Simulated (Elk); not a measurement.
Read the following structure.

```yaml
crystal:
  lattice:
    - [5.30453, 0.00000, 0.00000]
    - [0.00000, 5.46609, 0.00000]
    - [0.00000, 0.00000, 3.81828]
  atoms:
    - { symbol: La, position: [0.50000, 0.00000, 0.50000] }
    - { symbol: Ag, position: [0.00000, 0.00000, 0.00000] }
    - { symbol: La, position: [0.00000, 0.50000, 0.50000] }
    - { symbol: Ag, position: [0.50000, 0.50000, 0.00000] }
```

Q: Work out the structure from the coordinates.

A: The structure is one of LaAg. Symmetry: Cmmm (No. 65), base-centred orthorhombic lattice. It has 4 atoms to the cell (2 La, 2 Ag). Around each La lie eight Ag in a cubic arrangement at 3.27 to 3.33 Å. Ag is coordinated by eight La in a cubic arrangement at 3.27 to 3.33 Å. The bonds build a three-dimensional framework.

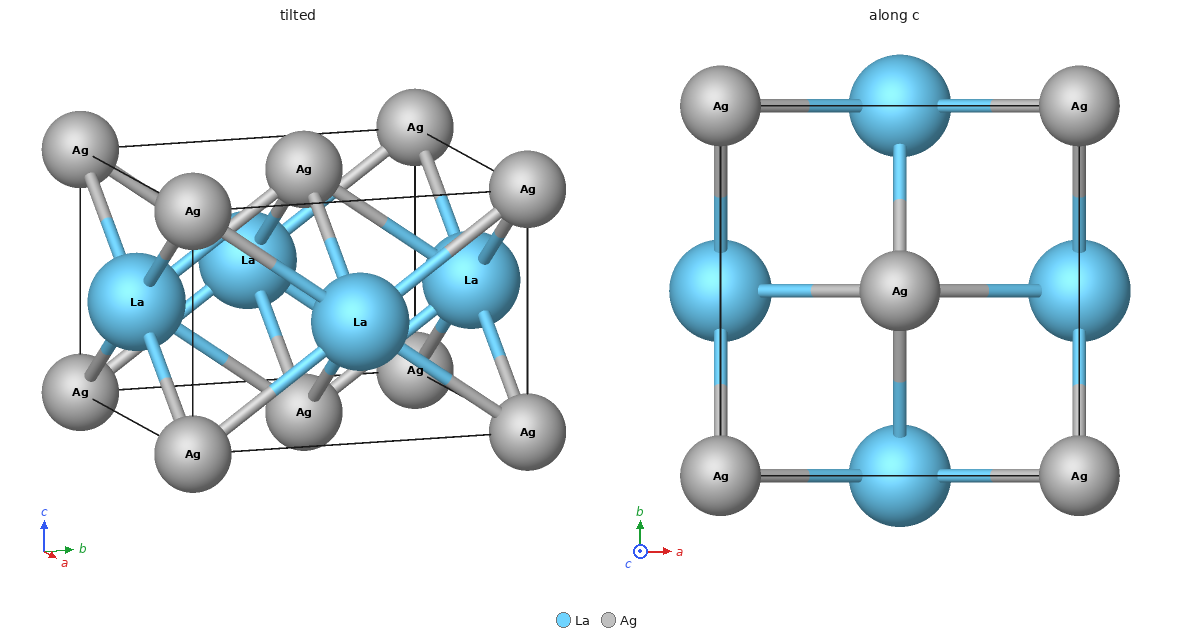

The figure gives a ball-and-stick picture of the atoms, viewed slightly off an axis and along the c axis. The edges of the conventional unit cell are marked.

The structure comes from a structure listed in the Materials Project. The cell was then strained or its atoms displaced on purpose. It went into a calculation with Elk.

The Elk run behind this (2 atoms in its input) took 65 s on one thread (processor not recorded).
